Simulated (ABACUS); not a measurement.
Run report: Nb, band-structure run

Nb (Im-3m, 1 atom in the cell), computed with Kohn-Sham DFT of a periodic cell, TPSS, SG15 ONCV 1.2 PBE, no spin polarisation (ABACUS 3.10.1).

The structure derives from an entry of the Crystallography Open Database. It belongs to a series of runs on one base structure; here: bands on the converged density.

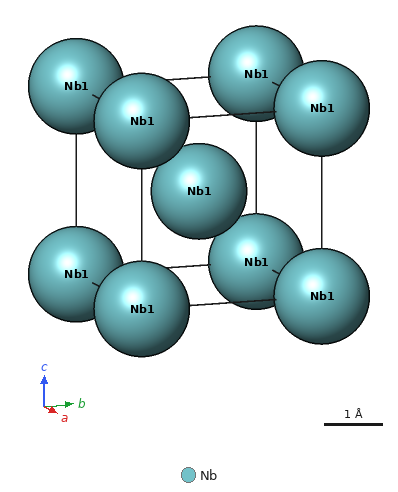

**Figure 1.** The structure as given in the input (spheres-only view of the cell 2 times as large as that of the calculation, set on its symmetry axes, seen slightly off an axis; atoms are numbered from 1 in the order of the input).

**Results in brief**

| quantity | value |
| --- | --- |
| outcome | converged |
| space group (tolerance 0.01 Å) | Im-3m (229) |
| electrons treated | 13 |
| Fermi energy of the self-consistent step | 17.432 eV |
| hardware | 4 threads of AMD EPYC (Zen 5), 16 GiB of memory available, shared host |
| wall time | 6 s (CPU time 24 s) |
| peak memory | 0.36 GiB |

**Input file**
```
INPUT_PARAMETERS
suffix              Nb
calculation         nscf
basis_type          pw
pseudo_dir          ./
symmetry            -1
dft_functional      MGGA_X_TPSS+MGGA_C_TPSS
ecutwfc             95.0
pseudo_rcut         10
nspin               1
nbands              17
ks_solver           dav
smearing_method     fd
smearing_sigma      0.00367493
scf_thr             1e-08
scf_nmax            100
mixing_type         broyden
mixing_beta         0.7
mixing_tau          1
init_chg            file
pw_diag_thr         1e-07
out_band            1
kpar                4
```

**File STRU**
```
ATOMIC_SPECIES
Nb 92.9064 Nb_ONCV_PBE-1.2.upf

LATTICE_CONSTANT
1.8897261246

LATTICE_VECTORS
-1.6639500000 1.6639500000 1.6639500000
1.6639500000 -1.6639500000 1.6639500000
1.6639500000 1.6639500000 -1.6639500000

ATOMIC_POSITIONS
Cartesian

Nb
0.0
1
0.0000000000 0.0000000000 0.0000000000 1 1 1
```

**File KPT**
```
K_POINTS
8
Line
0.00000000 0.00000000 0.00000000 10 // G
0.50000000 -0.50000000 0.50000000 10 // H
0.00000000 0.00000000 0.50000000 10 // N
0.00000000 0.00000000 0.00000000 10 // G
0.25000000 0.25000000 0.25000000 10 // P
0.50000000 -0.50000000 0.50000000 1 // H
0.25000000 0.25000000 0.25000000 10 // P
0.00000000 0.00000000 0.50000000 1 // N
```

Command:
```bash
OMP_NUM_THREADS=1 mpirun -np 4 abacus > log
```

**Log**
```
ABACUS v3.10.1

               Atomic-orbital Based Ab-initio Computation at UStc

 ------------------------------------------------------------------------------------

 READING GENERAL INFORMATION
                           global_out_dir = OUT.Nb/
                           global_in_card = INPUT
                               pseudo_dir = ./
                              orbital_dir =
                                    DSIZE = 4
                                    GSIZE = 1

 READING UNITCELL INFORMATION
                                    ntype = 1
                  lattice constant (Bohr) = 1.88973
              lattice constant (Angstrom) = 1

 READING ATOM TYPE 1
                               atom label = Nb
                      L=0, number of zeta = 1
                      L=1, number of zeta = 1
                      L=2, number of zeta = 1
             number of atom for this type = 1

                        TOTAL ATOM NUMBER = 1
CARTESIAN COORDINATES ( UNIT =       1.889726124600 Bohr ).
    atom                   x                   y                   z     mag                  vx                  vy                  vz
tauc_Nb1            0.0000000000        0.0000000000        0.0000000000  0.0000        0.0000000000        0.0000000000        0.0000000000

                          Volume (Bohr^3) = 124.359
                             Volume (A^3) = 18.4281

 Lattice vectors: (Cartesian coordinate: in unit of a_0)
             -1.66395            +1.66395            +1.66395
             +1.66395            -1.66395            +1.66395
             +1.66395            +1.66395            -1.66395
 Reciprocal vectors: (Cartesian coordinate: in unit of 2 pi/a_0)
                   +0            +0.30049            +0.30049
             +0.30049                  +0            +0.30049
             +0.30049            +0.30049                  +0
 The esolver type has been set to : ksdft_pw

                PAO radial cut off (Bohr) = 10

 Read in pseudopotential file is Nb_ONCV_PBE-1.2.upf
                     pseudopotential type = NC
          exchange-correlation functional = PBE
                 nonlocal core correction = 0
                        valence electrons = 13
                                     lmax = 2
                           number of zeta = 0
                     number of projectors = 6
                           L of projector = 0
                           L of projector = 0
                           L of projector = 1
                           L of projector = 1
                           L of projector = 2
                           L of projector = 2
 XC functional updated to : MGGA_X_TPSS+MGGA_C_TPSS
          exchange-correlation functional = MGGA_X_TPSS+MGGA_C_TPSS
     initial pseudo atomic orbital number = 0

 SETUP THE ELECTRONS NUMBER
            electron number of element Nb = 13
      total electron number of element Nb = 13
            AUTOSET number of electrons:  = 13
                           occupied bands = 7
                                   NBANDS = 17
                                   NLOCAL = 9

%%%%%%%%%%%%%%%%%%%%%%%%%%%%%%%%%%%%%%%%%%%%%%%%%%%%%%%%%%%%%%%%%%%%%%%%%%%%%%%%%%%%%%%%%%%%%%%%%%%%%%%%%%
 Warning: the number of valence electrons in pseudopotential > 5 for Nb: [Kr] 4d4 5s1
 Pseudopotentials with additional electrons can yield (more) accurate outcomes, but may be less efficient.
 If you're confident that your chosen pseudopotential is appropriate, you can safely ignore this warning.
%%%%%%%%%%%%%%%%%%%%%%%%%%%%%%%%%%%%%%%%%%%%%%%%%%%%%%%%%%%%%%%%%%%%%%%%%%%%%%%%%%%%%%%%%%%%%%%%%%%%%%%%%%

 SETUP THE PLANE WAVE BASIS
 energy cutoff for charge/potential (unit:Ry) = 380
            fft grid for charge/potential = [ 36, 36, 36 ]
                        fft grid division = [ 1, 1, 1 ]
        big fft grid for charge/potential = [ 36, 36, 36 ]
                                     nbxx = 46656
                                     nrxx = 46656

 SETUP PLANE WAVES FOR CHARGE/POTENTIAL
                    number of plane waves = 15587
                         number of sticks = 841

 PARALLEL PW FOR CHARGE/POTENTIAL
     PROC   COLUMNS(POT)             PW
        1            841          15587
 --------------- sum -------------------
        1            841          15587
                            number of |g| = 176
                                  max |g| = 34.1312
                                  min |g| = 0

----------- Double Check Mixing Parameters Begin ------------
mixing_type: broyden
mixing_beta: 0.7
mixing_gg0: 1
mixing_gg0_min: 0.1
mixing_ndim: 8
----------- Double Check Mixing Parameters End ------------

 SETUP K-POINTS
                                    nspin = 1
                                   nkstot = 62
K-POINTS DIRECT COORDINATES
 KPOINTS    DIRECT_X    DIRECT_Y    DIRECT_Z  WEIGHT
       1  0.00000000  0.00000000  0.00000000  1.0000
       2  0.05000000 -0.05000000  0.05000000  1.0000
       3  0.10000000 -0.10000000  0.10000000  1.0000
       4  0.15000000 -0.15000000  0.15000000  1.0000
       5  0.20000000 -0.20000000  0.20000000  1.0000
       6  0.25000000 -0.25000000  0.25000000  1.0000
       7  0.30000000 -0.30000000  0.30000000  1.0000
       8  0.35000000 -0.35000000  0.35000000  1.0000
       9  0.40000000 -0.40000000  0.40000000  1.0000
      10  0.45000000 -0.45000000  0.45000000  1.0000
      11  0.50000000 -0.50000000  0.50000000  1.0000
      12  0.45000000 -0.45000000  0.50000000  1.0000
      13  0.40000000 -0.40000000  0.50000000  1.0000
      14  0.35000000 -0.35000000  0.50000000  1.0000
      15  0.30000000 -0.30000000  0.50000000  1.0000
      16  0.25000000 -0.25000000  0.50000000  1.0000
      17  0.20000000 -0.20000000  0.50000000  1.0000
      18  0.15000000 -0.15000000  0.50000000  1.0000
      19  0.10000000 -0.10000000  0.50000000  1.0000
      20  0.05000000 -0.05000000  0.50000000  1.0000
      21  0.00000000  0.00000000  0.50000000  1.0000
      22  0.00000000  0.00000000  0.45000000  1.0000
      23  0.00000000  0.00000000  0.40000000  1.0000
      24  0.00000000  0.00000000  0.35000000  1.0000
      25  0.00000000  0.00000000  0.30000000  1.0000
      26  0.00000000  0.00000000  0.25000000  1.0000
      27  0.00000000  0.00000000  0.20000000  1.0000
      28  0.00000000  0.00000000  0.15000000  1.0000
      29  0.00000000  0.00000000  0.10000000  1.0000
      30  0.00000000  0.00000000  0.05000000  1.0000
[... 32 further k points ...]

           k-point number in this process = 16
       minimum distributed K point number = 15

[... K-POINTS CARTESIAN COORDINATES: 16 rows ...]

[... K-POINTS DIRECT COORDINATES: 16 rows ...]

 SETUP PLANE WAVES FOR WAVE FUNCTIONS
     energy cutoff for wavefunc (unit:Ry) = 95
              fft grid for wave functions = [ 36, 36, 36 ]
                    number of plane waves = 2587
                         number of sticks = 261

 PARALLEL PW FOR WAVE FUNCTIONS
     PROC   COLUMNS(POT)             PW
        1            261           2587
 --------------- sum -------------------
        1            261           2587

 SETUP NONLOCAL PSEUDOPOTENTIALS IN PLANE WAVE BASIS
 Nb non-local projectors:
 projector 1 L=0
 projector 2 L=0
 projector 3 L=1
 projector 4 L=1
 projector 5 L=2
 projector 6 L=2
      TOTAL NUMBER OF NONLOCAL PROJECTORS = 18

 Init Non-Local PseudoPotential table :
 Init Non-Local-Pseudopotential done.

                                     npwx = 1961

 -------------------------------------------
 NONSELF-CONSISTENT
 -------------------------------------------
                                 init_chg = file
 try to read charge from file
 Read in the charge density: OUT.Nb//Nb-CHARGE-DENSITY.restart
 try to read kinetic energy density from file
 Read in the kinetic energy density: OUT.Nb//Nb-TAU-DENSITY.restart

 PW ALGORITHM --------------- ION=   1  ELEC=   1--------------------------------
 k(1/62) Iter steps (avg)=17 threshold=1e-07
 k(2/62) Iter steps (avg)=19 threshold=1e-07
 k(3/62) Iter steps (avg)=14 threshold=1e-07
 k(4/62) Iter steps (avg)=16 threshold=1e-07
 k(5/62) Iter steps (avg)=26 threshold=1e-07
 k(6/62) Iter steps (avg)=19 threshold=1e-07
 k(7/62) Iter steps (avg)=20 threshold=1e-07
 k(8/62) Iter steps (avg)=14 threshold=1e-07
 k(9/62) Iter steps (avg)=17 threshold=1e-07
 k(10/62) Iter steps (avg)=22 threshold=1e-07
 k(11/62) Iter steps (avg)=16 threshold=1e-07
 k(12/62) Iter steps (avg)=29 threshold=1e-07
 k(13/62) Iter steps (avg)=22 threshold=1e-07
 k(14/62) Iter steps (avg)=20 threshold=1e-07
 k(15/62) Iter steps (avg)=17 threshold=1e-07
 k(16/62) Iter steps (avg)=16 threshold=1e-07
[... levels at 16 k points of this process ...]

 Density error is 0.00000000000
                          Error Threshold = 1.00000000000e-07
----------------------------------------------------------
     Energy           Rydberg                 eV
----------------------------------------------------------
 E_KohnSham     -114.1581370991      -1553.2011376129
 E_KS(sigma->0) -114.1574142152      -1553.1913022736
 E_Harris       -114.1581370991      -1553.2011376129
 E_band         -5.5548512083        -75.5776279750
 E_one_elec     -17.8140866615       -242.3730832623
 E_Hartree      15.1444982084        206.0514689846
 E_xc           -13.6896631337       -186.2574223187
 E_Ewald        -97.7974397446       -1330.6024303378
 E_entropy(-TS) -0.0014457677        -0.0196706787
 E_descf        0.0000000000         0.0000000000
 E_exx          0.0000000000         0.0000000000
 E_Fermi        1.3171372900         17.9205721929
----------------------------------------------------------

 charge density convergence is achieved
 final etot is -1553.2011376 eV
 EFERMI = 17.920572193 eV

 STATE ENERGY(eV) AND OCCUPATIONS    NSPIN == 1
 1/16 kpoint (Cartesian) = 0.0000 0.0000 0.0000 (1961 pws)
       1       -37.5346      0.0322581
       2       -12.6339      0.0322581
       3       -12.6339      0.0322581
       4       -12.6339      0.0322581
       5        11.6488      0.0322581
       6        17.9094      0.0179202
       7        17.9094      0.0179202
       8        17.9094      0.0179202
       9        20.7870    4.08576e-27
      10        20.7870    4.08576e-27
      11        31.7510        0.00000
      12        31.7510        0.00000
      13        31.7510        0.00000
      14        42.1009        0.00000
      15        42.1009        0.00000
      16        45.3229        0.00000
      17        45.3229        0.00000

 2/16 kpoint (Cartesian) = 0.0000 0.030049 0.0000 (1941 pws)
       1       -37.5240      0.0322581
       2       -12.6793      0.0322581
       3       -12.6541      0.0322581
       4       -12.6541      0.0322581
       5        11.8488      0.0322581
       6        17.8870      0.0213521
       7        17.8870      0.0213521
       8        18.0008     0.00539437
       9        20.4810    1.85897e-24
      10        20.8914    5.05994e-28
      11        32.0349        0.00000
      12        32.0995        0.00000
      13        32.0995        0.00000
      14        40.0752        0.00000
      15        42.4418        0.00000
      16        45.0769        0.00000
      17        45.0769        0.00000

 3/16 kpoint (Cartesian) = 0.0000 0.060098 0.0000 (1949 pws)
       1       -37.4937      0.0322581
       2       -12.8030      0.0322581
       3       -12.7129      0.0322581
       4       -12.7129      0.0322581
       5        12.4173      0.0322581
       6        17.8543      0.0254867
       7        17.8543      0.0254867
       8        18.2720    2.85514e-05
       9        19.6867    1.47361e-17
      10        21.1815    1.52898e-30
      11        32.7510        0.00000
      12        33.0851        0.00000
      13        33.0851        0.00000
      14        37.0971        0.00000
      15        43.4697        0.00000
      16        44.1715        0.00000
      17        44.1715        0.00000

 4/16 kpoint (Cartesian) = 0.0000 0.090147 0.0000 (1950 pws)
       1       -37.4475      0.0322581
       2       -12.9732      0.0322581
       3       -12.8053      0.0322581
       4       -12.8053      0.0322581
       5        13.2598      0.0322581
       6        17.8913      0.0207223
       7        17.8913      0.0207223
       8        18.6432    1.70453e-08
       9        18.7132    4.20836e-09
      10        21.5785    5.44352e-34
      11        33.6481        0.00000
      12        34.4826        0.00000
      13        34.5137        0.00000
      14        34.5137        0.00000
      15        42.5905        0.00000
      16        42.5905        0.00000
      17        45.1760        0.00000

 5/16 kpoint (Cartesian) = 0.0000 0.12020 0.0000 (1950 pws)
       1       -37.3912      0.0322581
       2       -13.1513      0.0322581
       3       -12.9231      0.0322581
       4       -12.9231      0.0322581
       5        14.2092      0.0322581
       6        17.5437      0.0322409
       7        18.0802     0.00127297
       8        18.0802     0.00127297
       9        19.3063    2.96716e-14
      10        21.9462    3.48879e-37
      11        32.6836        0.00000
      12        34.5536        0.00000
      13        35.8187        0.00000
      14        35.8187        0.00000
      15        41.1168        0.00000
      16        41.1168        0.00000
      17        46.8116        0.00000

 6/16 kpoint (Cartesian) = 0.0000 0.15024 0.0000 (1934 pws)
       1       -37.3313      0.0322581
       2       -13.3039      0.0322581
       3       -13.0553      0.0322581
       4       -13.0553      0.0322581
       5        15.0000      0.0322581
       6        16.5074      0.0322581
       7        18.4807    4.40310e-07
       8        18.4807    4.40310e-07
       9        20.0221    1.79984e-20
      10        22.2159    1.58546e-39
      11        32.0350        0.00000
      12        35.3969        0.00000
      13        35.4753        0.00000
      14        35.4753        0.00000
      15        41.4907        0.00000
      16        41.4907        0.00000
      17        45.2109        0.00000

[... levels at 10 further k points ...]

 --------------------------------------------
 !FINAL_ETOT_IS -1553.201137612899 eV
 --------------------------------------------

 Output bands in file: OUT.Nb/BANDS_1.dat
```
